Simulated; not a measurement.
Run report: BN, single-point calculation

System: BN (slab, 8 atoms in the cell).
Method: DFT PBE+D3(BJ), scalar-relativistic, plane waves, PAW, no spin polarisation.

The structure derives from an entry of the Crystallography Open Database.

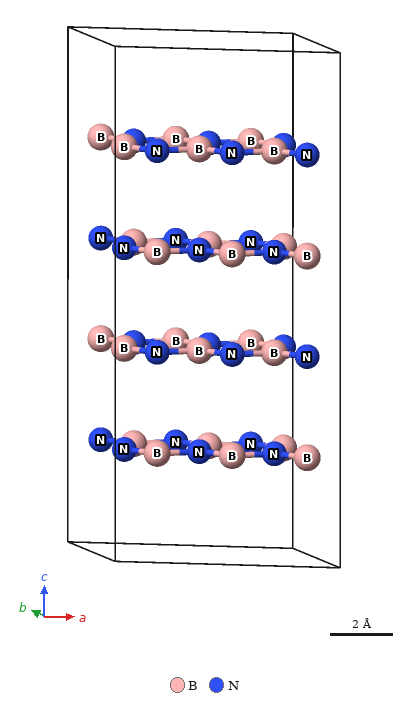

*The input geometry (ball-and-stick view of the 3 × 2 repeat of the cell, with the vacuum cut short, seen slightly off an axis).*

Near neighbours in the crystal (not all of them lie inside the picture): B has 3 N at 1.45 Å; N has 3 B at 1.45 Å.

Input
```yaml
crystal:
  lattice:
    - [2.5071210896, 0.0, 0.0]
    - [-1.2535605448, 2.1712305539, 0.0]
    - [0.0, 0.0, 45.8423718534]
  atoms:
    - { symbol: B, position: [0.6666666667, 0.3333333333, 0.3911372135] }
    - { symbol: "N", position: [0.3333333333, 0.6666666667, 0.3911009424] }
    - { symbol: B, position: [0.3333333333, 0.6666666667, 0.463842723] }
    - { symbol: "N", position: [0.6666666667, 0.3333333333, 0.4638406372] }
    - { symbol: B, position: [0.6666666667, 0.3333333333, 0.536157277] }
    - { symbol: "N", position: [0.3333333333, 0.6666666667, 0.5361593628] }
    - { symbol: B, position: [0.3333333333, 0.6666666667, 0.6088627865] }
    - { symbol: "N", position: [0.6666666667, 0.3333333333, 0.6088990576] }
  periodic: [true, true, false]
basis:
  ecutwfc: 420
kpoints:
  mp_grid: { grid: [12, 12, 1] }
  band_path: { path: [VBM, CBM], npoints: 2 }
hamiltonian:
  xc: pbe
  dispersion: d3bj
scf:
  occupations: { method: gaussian, width: 0.02 }
output:
  forces: true
  stress: true
  eigenvalues: true
```

Hardware: 2 threads of AMD EPYC (Zen 3), 189 GiB of memory available, shared host.

Launch command:
```bash
dft run input.yaml --threads 2 --pin off --max-ram 5120MiB --backend cpu --events-out ev --progress --plain --runs-dir out
```

Output
```
Engine: dft, x86_64-unknown-linux-gnu
Pseudopotentials: kind: paw
Pseudopotential: B, paw, valence charge 3, recommended cutoff 420 eV (normal), B.paw
Pseudopotential: N, paw, valence charge 5, recommended cutoff 420 eV (normal), N.paw
Functional definition: PBE
  parameter kappa = 0.804
  parameter beta = 0.06672455060314922
  exchange = pbe_x(kappa = kappa, mu = beta*pi^2/3)
  correlation = pbe_c(beta = beta)
Crystal: 8 atoms, lattice volume = 249.545 Å³
Basis set: ecut = 420 eV, 4863 PW (Γ), exchange–correlation on 36×36×640 points (8 copies of the dense FFT grid, shifted against one another)
Bands: 24, of which v1, the nominal top of the filled ones, is band 16 counted from 1 (15 counted from 0)
Symmetry: 12 space group operations
Space group: P-3m1 (ITA 164), of the structure as read, at distance tolerance 6.3e-5 Å
k-points: 19 of 144
Non-local potential: B, projectors of the file, l = 0: 2, l = 1: 2, l = 2: 1
Non-local potential: N, projectors of the file, l = 0: 2, l = 1: 2, l = 2: 1
PAW form: soft (Blöchl's): semilocal exchange-correlation on the pseudo side does not see the compensation charge
PAW one-centre angular grid: B, 110 points (default); XC on 64 Gauss nodes
PAW one-centre angular grid: N, 110 points (default); XC on 64 Gauss nodes
Initial density: superposition of atomic densities (neutral atoms: chi_scale 0, normalization atom), corrected by the library's trained network
Initial wavefunctions: pseudopotential atomic-orbital guess
Functional: x = pbe(κ = 0.804, μ = 0.2195149727645171), c = pbe(β = 0.06672455060314922)
SCF iter   1: F=—  HF=-2170.622022 eV  |F-HF|=—  |Δ(HF+E_count)|=         —  Δρ=1.26e-3  dr2=3.81e-3  ethr=1.77e-3  ⟨swp⟩=14.9  Hψ=4010  notcnv=0  defer=1
preconditioner: auto → Resta (q_TF=auto, 1.937 Å⁻¹)  ε∞=1.8  [insulator: Δε(μ)=4.344 eV  Ē_g=14.926 eV  σ=0.020 eV  W_gap=1.00  n_scr=28 (ndim 8)  ℏωp=13.3 eV  f_vac=0.699  D(μ)=0.00/eV (n_scr^D=0)  ε∞_Penn≈1.8  vacuum switching on, ρ_ref=1.6e-2 e/Å³]
SCF iter   2: F=—  HF=-2170.623922 eV  |F-HF|=—  |Δ(HF+E_count)|=   1.90e-3  Δρ=6.01e-4  dr2=3.04e-4  ethr=1.19e-5  ⟨swp⟩=3.7  Hψ=1337  notcnv=0  defer=64
SCF iter   3: F=—  HF=-2170.624640 eV  |F-HF|=—  |Δ(HF+E_count)|=   7.18e-4  Δρ=2.19e-4  dr2=3.81e-5  ethr=9.49e-7  ⟨swp⟩=2.8  Hψ=766  notcnv=0  defer=64
SCF iter   4: F=—  HF=-2170.624732 eV  |F-HF|=—  |Δ(HF+E_count)|=   9.21e-5  Δρ=4.45e-5  dr2=3.88e-6  ethr=1.19e-7  ⟨swp⟩=2.9  Hψ=922  notcnv=0  defer=64
SCF iter   5: F=—  HF=-2170.624732 eV  |F-HF|=—  |Δ(HF+E_count)|=   5.16e-7  Δρ=1.13e-5  dr2=1.69e-7  ethr=1.21e-8  ⟨swp⟩=2.5  Hψ=811  notcnv=0  defer=64
SCF iter   6: F=-2170.624733 eV  HF=-2170.624733 eV  |F-HF|=2.20e-8  |Δ(HF+E_count)|=   2.92e-7  Δρ=2.02e-6  dr2=1.25e-8  ethr=3.13e-10  ⟨swp⟩=17.6  Hψ=3179  notcnv=0
SCF 1 converged in 6 iterations: F = -2170.624733 eV  dr2 = 1.25e-8
  greatest PAW one-centre occupation: 0.797 electrons in one spin orbital (limit 2), on the N atom at site 5 (counted from 0), in its partial waves of l = 0
```

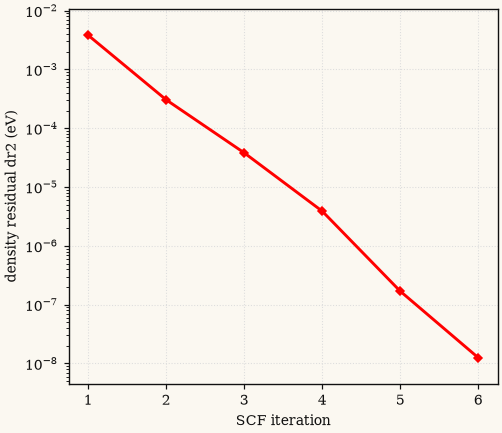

*Convergence of the self-consistent field: density residual dr2 against the SCF iteration.*

The residual falls at every step.

```
NSCF: frozen V_eff on 7 k-points
NSCF: frozen V_eff on 7 k-points
NSCF: frozen V_eff on 4 k-points
NSCF: frozen V_eff on 3 k-points
NSCF: frozen V_eff on 7 k-points
NSCF: frozen V_eff on 7 k-points
NSCF: frozen V_eff on 3 k-points
NSCF: frozen V_eff on 2 k-points
NSCF: frozen V_eff on 7 k-points
NSCF: frozen V_eff on 1 k-points
NSCF: frozen V_eff on 5 k-points
NSCF: frozen V_eff on 2 k-points
NSCF: frozen V_eff on 7 k-points
NSCF: frozen V_eff on 2 k-points
NSCF: frozen V_eff on 3 k-points
NSCF: frozen V_eff on 3 k-points
NSCF: frozen V_eff on 2 k-points
NSCF: frozen V_eff on 3 k-points
NSCF: frozen V_eff on 2 k-points
NSCF: frozen V_eff on 3 k-points
SCF converged after 6 iterations
Free energy (F): -2170.624733 eV
Harris-Foulkes:  -2170.624733 eV  (|F-HF|=2.20e-8)
Internal energy: -2170.624733 eV  (E = F + TS)
E sigma→0 (E₀):  -2170.624733 eV
Fermi energy:    -3.699225 eV
--- Per-component energies (eV) ---
  E_band       = -415.349694
  E_kinetic    = 732.865234
  E_local      = -122977.222100  (includes V_loc(G=0)·N_el)
  E_nonlocal   = 231.141535
  E_hartree    = 61073.220424
  E_xc         = -368.609690
  E_vxc        = -457.289043  (∫ρ·V_xc dr)
  E_paw        = -827.195277  (= ΣΔE_a)
  E_vpaw       = -91.285508  (= ΣTr[D̂ρ^β])
  E_aug_tail   = 0.000406  (compensation charges beyond the density's cutoff)
  E_ewald      = 59966.156870
  E_disp       = -0.982134  (pairwise vdW)
  E_smearing   = -0.000000  (= −TS)
  E_closure    = -0.000000  (closes the sum)
  Σ components = -2170.624733   (vs F -2170.624733, Δ=0.00e0)
--- Forces (eV/Å), atoms counted from 1 ---
  atom   1  B      0.00000000     0.00000000    -0.00037456
  atom   2  N      0.00000000    -0.00000000     0.00051917
  atom   3  B      0.00000000    -0.00000000    -0.00010354
  atom   4  N     -0.00000000     0.00000000    -0.00031795
  atom   5  B      0.00000000     0.00000000     0.00010354
  atom   6  N      0.00000000    -0.00000000     0.00031795
  atom   7  B      0.00000000    -0.00000000     0.00037456
  atom   8  N      0.00000000     0.00000000    -0.00051917
  max |Σ_I F_I| component: 1.85e-17 eV/Å
--- 2D stress c σ (N/m, compression-positive) ---
       -0.002750      -0.000000       0.000000
       -0.000000      -0.002750       0.000000
        0.000000       0.000000       0.000000
  P = ½ c Tr σ = -0.0028 N/m
--- Band table (eV; the first three rows and the last of 19) ---
  k-point 0: bands = ["-23.6237", "-23.5391", "-23.4506", "-23.3861", "-11.8947", "-11.4055", "-10.7798", "-10.1987", "-7.2113", "-7.2113", "-7.1951", "-7.1951", "-7.1767", "-7.1767", "-7.1746", "-7.1746", "-0.9467 (-0.9468°)", "-0.7912 (-0.7914°)", "0.0955", "0.3442", "0.5452", "1.2392", "1.6101", "2.1048"]
  k-point 1: bands = ["-23.4886", "-23.4052", "-23.3180", "-23.2546", "-11.7099", "-11.2247", "-10.6047", "-10.0292", "-7.7684", "-7.7519", "-7.7345", "-7.7343", "-7.4705", "-7.4529", "-7.4337", "-7.4306", "-0.7136 (-0.7137°)", "-0.5679 (-0.5682°)", "0.3206", "0.5666", "0.7618", "1.4561", "1.8244", "2.2910"]
  k-point 2: bands = ["-23.0907", "-23.0107", "-22.9276", "-22.8679", "-11.1632", "-10.6929", "-10.0948", "-9.5402", "-9.1773", "-9.1495", "-9.1411", "-9.1285", "-8.1017", "-8.0812", "-8.0605", "-8.0559", "-0.0572 (-0.0573°)", "0.0741 (0.0739°)", "0.9431", "1.2238", "1.3824", "2.0413", "2.4367", "2.7580"]
  k-point 18: bands = ["-19.8578", "-19.8578", "-19.8341", "-19.8341", "-13.8141", "-13.7628", "-13.7126", "-13.6820", "-13.0263", "-13.0263", "-13.0005", "-13.0005", "-5.9311", "-5.9311", "-5.8623", "-5.8623", "-1.1933", "-1.1933", "-1.0861", "-1.0861", "5.1374", "5.8098", "6.8091", "7.4274"]
  ° read free of the cell's end (the report's vacuum.weakly_bound_levels)
```

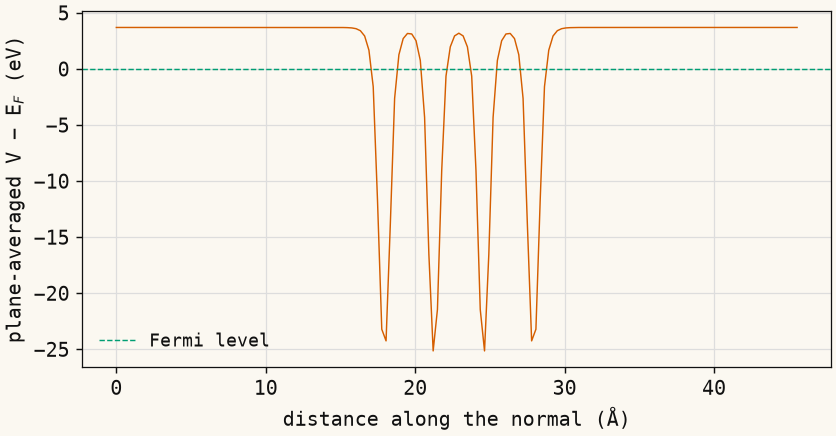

*Plane average of the electrostatic potential energy of an electron across the cell, from the Fermi level.*

The vacuum level lies 3.70 eV above the Fermi level.

Summary

- outcome: converged
- electrons treated: 32
- free energy: −2170.6247 eV
- vacuum level above the Fermi level, top face: 3.70 eV
- vacuum level above the Fermi level, bottom face: 3.70 eV
- Fermi energy: −3.699 eV
- gap on the k-point mesh: 4.33 eV
- gap on the band path: 4.31 eV
- vacuum level above the Fermi level (upper face): 3.70 eV
- largest force (length of the vector): 0.001 eV/Å
- wall time: 30 s (CPU time 44 s)
- peak memory: 0.53 GiB
